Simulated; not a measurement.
The structure in question:

```
Cs
1.0
     5.92410    0.00000    0.00000
     0.00000    5.92410    0.00000
     0.00000    0.00000    6.04500
Cs
2
Direct
  0.00000 0.00000 0.00000
  0.50000 0.50000 0.50000
```

Question: Summarise the structure in words.

Answer: The element is caesium. The atoms follow space group I4/mmm (No. 139); the Bravais lattice is body-centred tetragonal. The cell holds two atoms. Cs is coordinated by eight Cs in a cubic arrangement at 5.17 Å. The bonds build a three-dimensional framework.

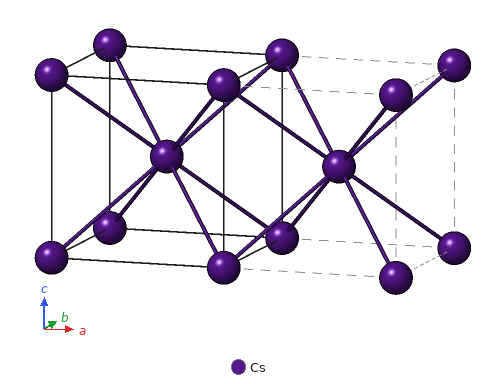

Crystal structure, ball-and-stick style, seen slightly off an axis. The structure is repeated 2×1×1 times; solid lines mark one conventional unit cell. Colours: caesium purple.

The structure comes from a measured structure from the Crystallography Open Database. The cell was then strained or its atoms displaced on purpose. An electronic-structure calculation with the program was run on it.

Run time: the run behind this needed 5.8 s of wall time on one thread of Arm Neoverse V1, with a peak memory of 0.33 GiB. Command: `dft run input.yaml --threads 1 --pin off --max-ram 3072MiB --backend cpu --events-out ev --progress --plain --runs-dir out`. The host was shared, and the program was a development build.
